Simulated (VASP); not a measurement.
ZrPbO3: band-structure run (part 2 of 2)

The same run, continued: ZrPbO3 (Pm-3m, 5 atoms in the cell); Kohn-Sham DFT of a periodic cell, r2SCAN, spin-orbit coupling, VASP PAW PBE potentials, recommended, no spin polarisation (VASP 6.6.1); cutoff 520 eV, 6×6×6 k-mesh, Gaussian smearing of 0.02 eV. The structure derives from a Materials Project entry.

Geometry of the input (Å; fractional positions):
```
4.2089  0.0000  0.0000
0.0000  4.2089  0.0000
0.0000  0.0000  4.2089
Pb 0.5000  0.5000  0.5000
Zr 0.0000  0.0000  0.0000
O  0.0000  0.5000  0.0000
O  0.0000  0.0000  0.5000
O  0.5000  0.0000  0.0000
```

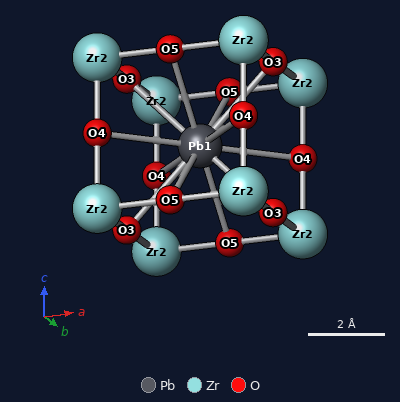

*The structure (ball-and-stick view of the cell of the calculation, seen at an oblique angle; atoms are numbered from 1 in the order of the input). An atom can appear more than once, as a periodic image.*

Parts of OUTCAR, continued
```
 k-point     2 :       0.1667    0.0000    0.0000
  band No.  band energies     occupation
      1     -43.9062      1.00000
      2     -43.9062      1.00000
      3     -22.4728      1.00000
      4     -22.4728      1.00000
      5     -20.8130      1.00000
      6     -20.8130      1.00000
      7     -20.7589      1.00000
      8     -20.7589      1.00000
      9     -13.1406      1.00000
     10     -13.1406      1.00000
     11     -13.1387      1.00000
     12     -13.1387      1.00000
     13     -12.7575      1.00000
     14     -12.7575      1.00000
     15     -12.3320      1.00000
     16     -12.3320      1.00000
     17     -12.1745      1.00000
     18     -12.1745      1.00000
     19     -10.5133      1.00000
     20     -10.5133      1.00000
     21     -10.5050      1.00000
     22     -10.5050      1.00000
     23     -10.4889      1.00000
     24     -10.4889      1.00000
     25      -1.7059      1.00000
     26      -1.7059      1.00000
     27       2.1757      1.00000
     28       2.1757      1.00000
     29       2.4392      1.00000
     30       2.4392      1.00000
     31       2.4544      1.00000
     32       2.4544      1.00000
     33       3.6206      1.00000
     34       3.6206      1.00000
     35       3.6368      1.00000
     36       3.6368      1.00000
     37       3.7423      1.00000
     38       3.7423      1.00000
     39       3.7469      1.00000
     40       3.7469      1.00000
     41       4.1817      1.00000
     42       4.1817      1.00000
     43       4.2773      1.00000
     44       4.2773      1.00000
     45       8.8939      0.00000
     46       8.8939      0.00000
     47       9.2057      0.00000
     48       9.2057      0.00000
     49       9.3961      0.00000
     50       9.3961      0.00000
     51       9.5321      0.00000
     52       9.5321      0.00000
     53      11.2477      0.00000
     54      11.2477      0.00000
     55      11.9983      0.00000
     56      11.9983      0.00000

 k-point     3 :       0.3333    0.0000    0.0000
  band No.  band energies     occupation
      1     -43.9044      1.00000
      2     -43.9044      1.00000
      3     -22.5099      1.00000
      4     -22.5099      1.00000
      5     -20.9095      1.00000
      6     -20.9095      1.00000
      7     -20.7558      1.00000
      8     -20.7558      1.00000
      9     -13.1219      1.00000
     10     -13.1219      1.00000
     11     -13.1214      1.00000
     12     -13.1214      1.00000
     13     -12.6523      1.00000
     14     -12.6523      1.00000
     15     -12.3324      1.00000
     16     -12.3324      1.00000
     17     -11.7451      1.00000
     18     -11.7451      1.00000
     19     -10.5316      1.00000
     20     -10.5316      1.00000
     21     -10.5174      1.00000
     22     -10.5174      1.00000
     23     -10.4767      1.00000
     24     -10.4767      1.00000
     25      -2.0512      1.00000
     26      -2.0512      1.00000
     27       1.5152      1.00000
     28       1.5152      1.00000
     29       2.3253      1.00000
     30       2.3253      1.00000
     31       2.4717      1.00000
     32       2.4717      1.00000
     33       3.2967      1.00000
     34       3.2967      1.00000
     35       3.3482      1.00000
     36       3.3482      1.00000
     37       3.6308      1.00000
     38       3.6308      1.00000
     39       4.0923      1.00000
     40       4.0923      1.00000
     41       4.1886      1.00000
     42       4.1886      1.00000
     43       4.2734      1.00000
     44       4.2734      1.00000
     45       8.0534      0.00000
     46       8.0534      0.00000
     47       8.9198      0.00000
     48       8.9198      0.00000
     49       9.9105      0.00000
     50       9.9105      0.00000
     51      10.1990      0.00000
     52      10.1990      0.00000
     53      10.9312      0.00000
     54      10.9312      0.00000
     55      11.8911      0.00000
     56      11.8911      0.00000

 k-point     4 :       0.5000    0.0000    0.0000
  band No.  band energies     occupation
      1     -43.9036      1.00000
      2     -43.9036      1.00000
      3     -22.5295      1.00000
      4     -22.5295      1.00000
      5     -20.9536      1.00000
      6     -20.9536      1.00000
      7     -20.7543      1.00000
      8     -20.7543      1.00000
      9     -13.1139      1.00000
     10     -13.1139      1.00000
     11     -13.1123      1.00000
     12     -13.1123      1.00000
     13     -12.6202      1.00000
     14     -12.6202      1.00000
     15     -12.3323      1.00000
     16     -12.3323      1.00000
     17     -11.4966      1.00000
     18     -11.4966      1.00000
     19     -10.5440      1.00000
     20     -10.5440      1.00000
     21     -10.5204      1.00000
     22     -10.5204      1.00000
     23     -10.4669      1.00000
     24     -10.4669      1.00000
     25      -2.2005      1.00000
     26      -2.2005      1.00000
     27       0.9349      1.00000
     28       0.9349      1.00000
     29       2.3498      1.00000
     30       2.3498      1.00000
     31       2.4649      1.00000
     32       2.4649      1.00000
     33       3.1643      1.00000
     34       3.1643      1.00000
     35       3.2448      1.00000
     36       3.2448      1.00000
     37       3.5773      1.00000
     38       3.5773      1.00000
     39       4.2064      1.00000
     40       4.2064      1.00000
     41       4.2845      1.00000
     42       4.2845      1.00000
     43       4.6555      1.00000
     44       4.6555      1.00000
     45       7.2241      0.00000
     46       7.2241      0.00000
     47       8.9320      0.00000
     48       8.9320      0.00000
     49       9.8146      0.00000
     50       9.8146      0.00000
     51      10.4504      0.00000
     52      10.4504      0.00000
     53      11.3079      0.00000
     54      11.3079      0.00000
     55      12.0274      0.00000
     56      12.0274      0.00000

 k-point     5 :       0.1667    0.1667    0.0000
  band No.  band energies     occupation
      1     -43.9053      1.00000
      2     -43.9053      1.00000
      3     -22.4896      1.00000
      4     -22.4896      1.00000
      5     -20.8391      1.00000
      6     -20.8391      1.00000
      7     -20.7841      1.00000
      8     -20.7841      1.00000
      9     -13.1430      1.00000
     10     -13.1430      1.00000
     11     -13.1267      1.00000
     12     -13.1267      1.00000
     13     -12.6465      1.00000
     14     -12.6465      1.00000
     15     -12.2332      1.00000
     16     -12.2332      1.00000
     17     -12.1220      1.00000
     18     -12.1220      1.00000
     19     -10.5183      1.00000
     20     -10.5183      1.00000
     21     -10.5055      1.00000
     22     -10.5055      1.00000
     23     -10.4887      1.00000
     24     -10.4887      1.00000
     25      -1.8596      1.00000
     26      -1.8596      1.00000
     27       2.1561      1.00000
     28       2.1561      1.00000
     29       2.4200      1.00000
     30       2.4200      1.00000
     31       2.5544      1.00000
     32       2.5544      1.00000
     33       3.2063      1.00000
     34       3.2063      1.00000
     35       3.4632      1.00000
     36       3.4632      1.00000
     37       3.5028      1.00000
     38       3.5028      1.00000
     39       3.9363      1.00000
     40       3.9363      1.00000
     41       4.0214      1.00000
     42       4.0214      1.00000
     43       4.1497      1.00000
     44       4.1497      1.00000
     45       8.9464      0.00000
     46       8.9464      0.00000
     47       9.3491      0.00000
     48       9.3491      0.00000
     49       9.4451      0.00000
     50       9.4451      0.00000
     51       9.8329      0.00000
     52       9.8329      0.00000
     53      10.8477      0.00000
     54      10.8477      0.00000
     55      11.5382      0.00000
     56      11.5382      0.00000

 [... the levels of 14 k-points are left out ...]

 k-point    20 :       0.5000    0.5000    0.5000
  band No.  band energies     occupation
      1     -43.8967      1.00000
      2     -43.8967      1.00000
      3     -22.6496      1.00000
      4     -22.6496      1.00000
      5     -21.0494      1.00000
      6     -21.0494      1.00000
      7     -21.0494      1.00000
      8     -21.0494      1.00000
      9     -13.1368      1.00000
     10     -13.1368      1.00000
     11     -13.1368      1.00000
     12     -13.1368      1.00000
     13     -11.6804      1.00000
     14     -11.6804      1.00000
     15     -11.3568      1.00000
     16     -11.3568      1.00000
     17     -11.3568      1.00000
     18     -11.3568      1.00000
     19     -10.4104      1.00000
     20     -10.4104      1.00000
     21     -10.4104      1.00000
     22     -10.4104      1.00000
     23     -10.3453      1.00000
     24     -10.3453      1.00000
     25      -1.2097      1.00000
     26      -1.2097      1.00000
     27       0.3127      1.00000
     28       0.3127      1.00000
     29       0.5310      1.00000
     30       0.5310      1.00000
     31       0.5310      1.00000
     32       0.5310      1.00000
     33       0.9056      1.00000
     34       0.9056      1.00000
     35       0.9056      1.00000
     36       0.9056      1.00000
     37       1.2476      1.00000
     38       1.2476      1.00000
     39       4.7414      1.00000
     40       4.7414      1.00000
     41       4.7591      1.00000
     42       4.7591      1.00000
     43       4.7591      1.00000
     44       4.7591      1.00000
     45       9.4630      0.00000
     46       9.4630      0.00000
     47      11.2269      0.00000
     48      11.2269      0.00000
     49      11.2269      0.00000
     50      11.2269      0.00000
     51      12.1647      0.00000
     52      12.1647      0.00000
     53      12.1647      0.00000
     54      12.1647      0.00000
     55      12.2558      0.00000
     56      12.2558      0.00000
 [bands above 56 left out]

------------------------ aborting loop because EDIFF is reached ----------------------------------------

  FORCE on cell =-STRESS in cart. coord.  units (eV):
  Direction    XX          YY          ZZ          XY          YZ          ZX
  --------------------------------------------------------------------------------------
  -------------------------------------------------------------------------------------
  Total       -2.5108066     -2.5108066     -2.5108066      0.0000000      0.0000000     -0.0000000
  in kB      -53.9520322    -53.9520322    -53.9520322      0.0000000      0.0000000     -0.0000000
  external PRESSURE =     -53.9520322 kB  Pullay stress =       0.0000000 kB

 VOLUME and BASIS-vectors are now :
 -----------------------------------------------------------------------------
  energy-cutoff  :      520.00
  volume of cell :       74.56
      direct lattice vectors                 reciprocal lattice vectors
     4.208933000  0.000000000  0.000000000     0.237589907  0.000000000  0.000000000
     0.000000000  4.208933000  0.000000000     0.000000000  0.237589907  0.000000000
     0.000000000  0.000000000  4.208933000     0.000000000  0.000000000  0.237589907

 POSITION                                       TOTAL-FORCE (eV/Angst)
 -----------------------------------------------------------------------------------
      2.10447      2.10447      2.10447         0.000000      0.000000      0.000000
      0.00000      0.00000      0.00000         0.000000      0.000000      0.000000
      0.00000      2.10447      0.00000         0.000000      0.000000      0.000000
      0.00000      0.00000      2.10447         0.000000      0.000000      0.000000
      2.10447      0.00000      0.00000         0.000000      0.000000      0.000000
 -----------------------------------------------------------------------------------
    total drift:                                0.000000     -0.000000     -0.000000

  FREE ENERGIE OF THE ION-ELECTRON SYSTEM (eV)
  ---------------------------------------------------
  free  energy   TOTEN  =      -110.6714867303 eV

  energy  without entropy=     -110.6714867303  energy(sigma->0) =     -110.67148673

 Spin-Orbit-Coupling matrix elements

 Ion:    1  E_soc:     -0.5920240
 l=   1
     0.0000000    -0.0350538    -0.0350538
    -0.0350538     0.0000000    -0.0350538
    -0.0350538    -0.0350538     0.0000000
 l=   2
     0.0000000    -0.0127040     0.0000000    -0.0127040    -0.0509129
    -0.0127040     0.0000000    -0.0381847    -0.0127040    -0.0127282
     0.0000000    -0.0381847     0.0000000    -0.0381847     0.0000000
    -0.0127040    -0.0127040    -0.0381847     0.0000000    -0.0127282
    -0.0509129    -0.0127282     0.0000000    -0.0127282     0.0000000
 l=   3
     0.0000000     0.0000000     0.0000000     0.0000000     0.0000000     0.0000000     0.0000000
     0.0000000     0.0000000     0.0000000     0.0000000     0.0000000     0.0000000     0.0000000
     0.0000000     0.0000000     0.0000000     0.0000000     0.0000000     0.0000000     0.0000000
     0.0000000     0.0000000     0.0000000     0.0000000     0.0000000     0.0000000     0.0000000
     0.0000000     0.0000000     0.0000000     0.0000000     0.0000000     0.0000000     0.0000000
     0.0000000     0.0000000     0.0000000     0.0000000     0.0000000     0.0000000     0.0000000
     0.0000000     0.0000000     0.0000000     0.0000000     0.0000000     0.0000000     0.0000000

 Ion:    2  E_soc:     -0.1258955
 l=   1
     0.0000000    -0.0206755    -0.0206755
    -0.0206755     0.0000000    -0.0206755
    -0.0206755    -0.0206755     0.0000000
 l=   2
     0.0000000    -0.0000629     0.0000000    -0.0000629    -0.0002442
    -0.0000629     0.0000000    -0.0001831    -0.0000629    -0.0000610
     0.0000000    -0.0001831     0.0000000    -0.0001831     0.0000000
    -0.0000629    -0.0000629    -0.0001831     0.0000000    -0.0000610
    -0.0002442    -0.0000610     0.0000000    -0.0000610     0.0000000
 l=   3
     0.0000000     0.0000000     0.0000000     0.0000000     0.0000000     0.0000000     0.0000000
     0.0000000     0.0000000     0.0000000     0.0000000     0.0000000     0.0000000     0.0000000
     0.0000000     0.0000000     0.0000000     0.0000000     0.0000000     0.0000000     0.0000000
     0.0000000     0.0000000     0.0000000     0.0000000     0.0000000     0.0000000     0.0000000
     0.0000000     0.0000000     0.0000000     0.0000000     0.0000000     0.0000000     0.0000000
     0.0000000     0.0000000     0.0000000     0.0000000     0.0000000     0.0000000     0.0000000
     0.0000000     0.0000000     0.0000000     0.0000000     0.0000000     0.0000000     0.0000000

 Ion:    3  E_soc:     -0.0003804
 l=   1
     0.0000000    -0.0000677    -0.0000677
    -0.0000677     0.0000000    -0.0000548
    -0.0000677    -0.0000548     0.0000000
 l=   2
     0.0000000     0.0000000     0.0000000     0.0000000     0.0000000
     0.0000000     0.0000000     0.0000000     0.0000000     0.0000000
     0.0000000     0.0000000     0.0000000     0.0000000     0.0000000
     0.0000000     0.0000000     0.0000000     0.0000000     0.0000000
     0.0000000     0.0000000     0.0000000     0.0000000     0.0000000
 l=   3
     0.0000000     0.0000000     0.0000000     0.0000000     0.0000000     0.0000000     0.0000000
     0.0000000     0.0000000     0.0000000     0.0000000     0.0000000     0.0000000     0.0000000
     0.0000000     0.0000000     0.0000000     0.0000000     0.0000000     0.0000000     0.0000000
     0.0000000     0.0000000     0.0000000     0.0000000     0.0000000     0.0000000     0.0000000
     0.0000000     0.0000000     0.0000000     0.0000000     0.0000000     0.0000000     0.0000000
     0.0000000     0.0000000     0.0000000     0.0000000     0.0000000     0.0000000     0.0000000
     0.0000000     0.0000000     0.0000000     0.0000000     0.0000000     0.0000000     0.0000000

 Ion:    4  E_soc:     -0.0003804
 l=   1
     0.0000000    -0.0000677    -0.0000548
    -0.0000677     0.0000000    -0.0000677
    -0.0000548    -0.0000677     0.0000000
 l=   2
     0.0000000     0.0000000     0.0000000     0.0000000     0.0000000
     0.0000000     0.0000000     0.0000000     0.0000000     0.0000000
     0.0000000     0.0000000     0.0000000     0.0000000     0.0000000
     0.0000000     0.0000000     0.0000000     0.0000000     0.0000000
     0.0000000     0.0000000     0.0000000     0.0000000     0.0000000
 l=   3
     0.0000000     0.0000000     0.0000000     0.0000000     0.0000000     0.0000000     0.0000000
     0.0000000     0.0000000     0.0000000     0.0000000     0.0000000     0.0000000     0.0000000
     0.0000000     0.0000000     0.0000000     0.0000000     0.0000000     0.0000000     0.0000000
     0.0000000     0.0000000     0.0000000     0.0000000     0.0000000     0.0000000     0.0000000
     0.0000000     0.0000000     0.0000000     0.0000000     0.0000000     0.0000000     0.0000000
     0.0000000     0.0000000     0.0000000     0.0000000     0.0000000     0.0000000     0.0000000
     0.0000000     0.0000000     0.0000000     0.0000000     0.0000000     0.0000000     0.0000000

 Ion:    5  E_soc:     -0.0003804
 l=   1
     0.0000000    -0.0000548    -0.0000677
    -0.0000548     0.0000000    -0.0000677
    -0.0000677    -0.0000677     0.0000000
 l=   2
     0.0000000     0.0000000     0.0000000     0.0000000     0.0000000
     0.0000000     0.0000000     0.0000000     0.0000000     0.0000000
     0.0000000     0.0000000     0.0000000     0.0000000     0.0000000
     0.0000000     0.0000000     0.0000000     0.0000000     0.0000000
     0.0000000     0.0000000     0.0000000     0.0000000     0.0000000
 l=   3
     0.0000000     0.0000000     0.0000000     0.0000000     0.0000000     0.0000000     0.0000000
     0.0000000     0.0000000     0.0000000     0.0000000     0.0000000     0.0000000     0.0000000
     0.0000000     0.0000000     0.0000000     0.0000000     0.0000000     0.0000000     0.0000000
     0.0000000     0.0000000     0.0000000     0.0000000     0.0000000     0.0000000     0.0000000
     0.0000000     0.0000000     0.0000000     0.0000000     0.0000000     0.0000000     0.0000000
     0.0000000     0.0000000     0.0000000     0.0000000     0.0000000     0.0000000     0.0000000
     0.0000000     0.0000000     0.0000000     0.0000000     0.0000000     0.0000000     0.0000000

 total charge

# of ion       s       p       d       tot
------------------------------------------
    1        1.518   0.298   9.840  11.656
    2        2.186   6.079   1.312   9.578
    3        1.571   3.470   0.000   5.041
    4        1.571   3.470   0.000   5.041
    5        1.571   3.470   0.000   5.041
--------------------------------------------------
tot          8.418  16.787  11.152  36.358

 magnetization (x)

# of ion       s       p       d       tot
------------------------------------------
    1       -0.000   0.000  -0.000  -0.000
    2       -0.000  -0.000  -0.000  -0.000
    3       -0.000   0.000   0.000   0.000
    4       -0.000   0.000   0.000   0.000
    5        0.000   0.000   0.000   0.000
--------------------------------------------------
tot         -0.000   0.000  -0.000  -0.000

 magnetization (y)

# of ion       s       p       d       tot
------------------------------------------
    1        0.000  -0.000  -0.000  -0.000
    2       -0.000   0.000  -0.000  -0.000
    3       -0.000  -0.000   0.000  -0.000
    4       -0.000   0.000   0.000   0.000
    5        0.000   0.000   0.000   0.000
--------------------------------------------------
tot         -0.000   0.000  -0.000  -0.000

 magnetization (z)

# of ion       s       p       d       tot
------------------------------------------
    1       -0.000  -0.000  -0.000  -0.000
    2       -0.000   0.000   0.000   0.000
    3       -0.000   0.000   0.000   0.000
    4       -0.000   0.000   0.000   0.000
    5        0.000   0.000   0.000   0.000
--------------------------------------------------
tot         -0.000   0.000   0.000   0.000
```

CONTCAR
```
ZrPbO3
   1.00000000000000
     4.2089330000000000    0.0000000000000000    0.0000000000000000
     0.0000000000000000    4.2089330000000000    0.0000000000000000
     0.0000000000000000    0.0000000000000000    4.2089330000000000
  Pb              Zr              O
     1     1     3
Direct
     0.5000000000000000    0.5000000000000000    0.5000000000000000
     0.0000000000000000    0.0000000000000000    0.0000000000000000
     0.0000000000000000    0.5000000000000000    0.0000000000000000
     0.0000000000000000    0.0000000000000000    0.5000000000000000
     0.5000000000000000    0.0000000000000000    0.0000000000000000

  0.00000000E+00  0.00000000E+00  0.00000000E+00
  0.00000000E+00  0.00000000E+00  0.00000000E+00
  0.00000000E+00  0.00000000E+00  0.00000000E+00
  0.00000000E+00  0.00000000E+00  0.00000000E+00
  0.00000000E+00  0.00000000E+00  0.00000000E+00
```

Launch command: `mpirun -np 4 vasp_ncl > vasp.out`.
